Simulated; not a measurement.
System: Ti₃Al₅, space group Pmmm (No. 47).

The given structure:
```
CELL_PARAMETERS angstrom
3.88544 0.00000 0.00000
0.00000 4.00179 0.00000
0.00000 0.00000 8.05244
ATOMIC_POSITIONS crystal
Ti 0.00000 0.50000 0.26461
Ti 0.00000 0.50000 0.73539
Ti 0.50000 0.50000 0.00000
Al 0.00000 0.00000 0.00000
Al 0.00000 0.00000 0.50000
Al 0.50000 0.50000 0.50000
Al 0.50000 0.00000 0.24170
Al 0.50000 0.00000 0.75830
```

Computed with an electronic-structure code: one atom of a crystal moved along a line, all else fixed, by plane-wave density functional theory with PAW datasets, free energies less that of the undisturbed cell; scalar-relativistic. Level: PBEsol, no spin polarisation.

```json
{"setting": "wave cutoff", "value": "420 eV"}
{"setting": "k mesh", "value": "10×10×6"}
{"setting": "occupations", "value": "Gaussian"}
{"setting": "smearing width", "value": "0.15 eV"}
{"setting": "k shift", "value": "(0, 0, 0) (mesh steps)"}
{"setting": "start", "value": "relaxed"}
{"setting": "moved atom", "value": "5"}
{"setting": "direction", "value": "(0, -0.726, -0.6877) (Cartesian unit vector)"}
```

The points at displacement −0.4, 0.2 and 0.6 follow from computed ones by symmetry.

Describe the result: the energy change and force along the direction (sum over moved atoms) against displacement. The displacement takes the values −0.6, −0.4, −0.2, 0.0, 0.1, 0.2, 0.3, 0.4, 0.5, 0.6 Å.

The energy rises on both sides of the starting structure, which is therefore the lowest of these points. The energy change is 1.80 eV/cell at displacement −0.6 Å and 1.80 eV/cell at 0.6 Å; the lowest computed point is at displacement 0.0 Å (0.00 eV/cell), and no other minimum shows. The force along the direction (sum over moved atoms) falls from 7.0 eV/Å at displacement −0.6 Å to −7.0 eV/Å at 0.6 Å, and changes sign near 0.0 Å. The harmonic force constant k (E = k x²/2 near the start) is 8.55 eV/Å².

| displacement (Å) | energy change (eV/cell) | force along the direction (sum over moved atoms) (eV/Å) |
| --- | --- | --- |
| −0.6 | 1.80 | 7.0 |
| −0.4 | 0.73 | 3.9 |
| −0.2 | 0.17 | 1.8 |
| 0.0 | 0.00 | 0.0 |
| 0.1 | 0.04 | −0.9 |
| 0.2 | 0.17 | −1.8 |
| 0.3 | 0.40 | −2.8 |
| 0.4 | 0.73 | −3.9 |
| 0.5 | 1.19 | −5.3 |
| 0.6 | 1.80 | −7.0 |

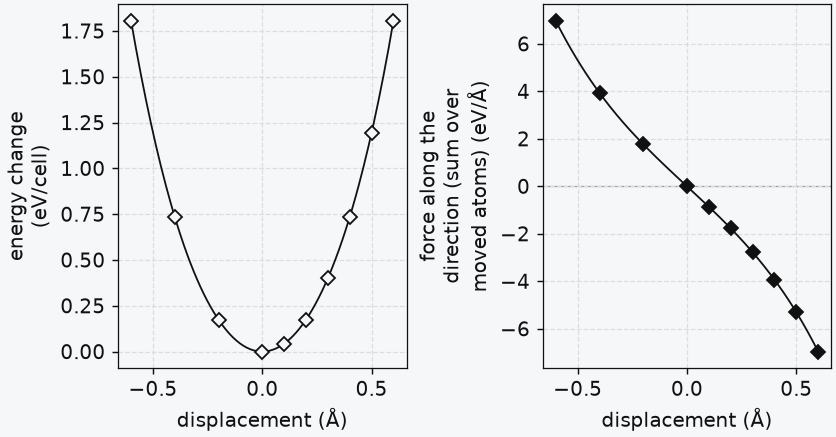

Run times: 7 of the runs behind this (PBEsol single point; inputs of 8 atoms) took 21 to 49 s of wall time each (median 37 s), on 2 threads of Arm Neoverse V2. Launch command: `dft run input.yaml --threads 2 --pin off --max-ram 5120MiB --backend cpu --events-out ev --progress --plain --runs-dir out`. The hosts were shared, so the times are rough. The program was a development build.
